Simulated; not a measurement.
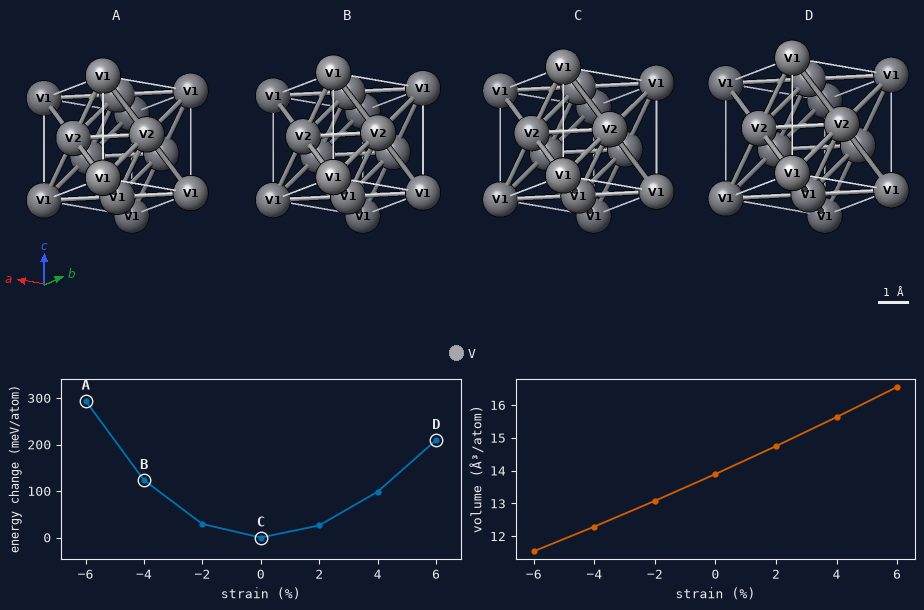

Members of a series of calculations on a crystal of V (set up in Fm-3m), marked on the first curve. The picture is a ball-and-stick view of the conventional cell (2 times the calculation's cell), seen from a free direction. Lengths and directions refer to the drawn axes.

Level of theory: DFT PBE, scalar-relativistic, plane waves, PAW. Settings: plane-wave cutoff 420 eV; k-point mesh 16 × 16 × 12; occupations gaussian; smearing width 0.1 eV; no spin polarisation.

**Describe the series.**

Equal strain along all axes, cell held, atoms relaxed. A (strain −6.0 %): energy change 294 meV/atom, volume 11.54 Å³ per atom. B (strain −4.0 %): energy change 124 meV/atom, volume 12.30 Å³ per atom. C (strain 0.0 %): energy change 0.0 meV/atom, volume 13.90 Å³ per atom. D (strain 6.0 %): energy change 210 meV/atom, volume 16.55 Å³ per atom. The rest compares A with D. The volume changes by +43.4 %, with a = b = c 3.588 → 4.046 Å (+12.8 %). Among the bonded contacts that change: V–V 2.537 → 2.861 Å.

Timing: 7 of the runs behind this (PBE single point; inputs of 2 atoms) took 10 to 17 s of wall time each (median 12 s), on one thread (processor not recorded). Launch command: `dft run input.yaml --threads 1 --pin off --max-ram 1331MiB --backend cpu --events-out ev --progress --plain --runs-dir out`. The program was a development build.
